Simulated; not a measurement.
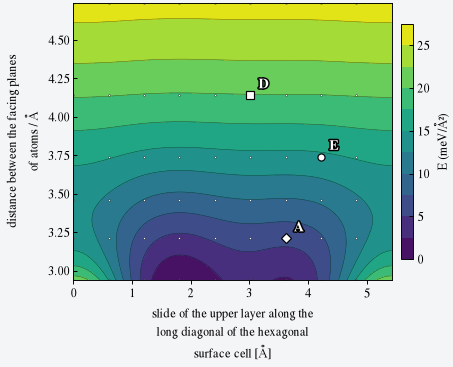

A bilayer of two MoS₂ sheets (1T type) (6 atoms in the cell). 
- The upper layer of a bilayer is slid along a line and lifted, both layers rigid.
- First axis: slide of the upper layer along the long diagonal of the hexagonal surface cell, from S4 above S3. Second axis: distance between the facing planes of atoms.
- Grid: 9 × 6 points.
- Points are written as (first, second).
- Energies: meV/Å², counted from the lowest grid point.
- Computed with DFT PBE+D3(BJ), scalar-relativistic, plane waves, PAW. Settings: cutoff 420 eV, k-mesh 12×12×1, gaussian smearing 0.1 eV, no spin polarisation.

In the figure: filled contours, dots at the grid points, lettered points. Between grid points the surface is interpolated.

**What kind of point is each of A, D, E: minimum, saddle, maximum or slope?**

A: on a slope; D: on a slope; E: on a slope. (In these two coordinates alone; a stationary point may lie a little off the grid point.)

**Rank the lettered points by energy, lowest first.**

A (5.8 meV/Å²), E (14.6 meV/Å²), D (19.9 meV/Å²).

PAW datasets: the set soft_1.

Timing: the run behind this (6 atoms in its input) took 2.6 min (wall time) on 2 threads of AMD EPYC 9R45 (Zen 5). Launch command: `dft run input.yaml --threads 2 --pin off --max-ram 6144MiB --backend cpu --events-out ev --progress --plain --runs-dir out`. The host was shared with other jobs. The program was a development build.
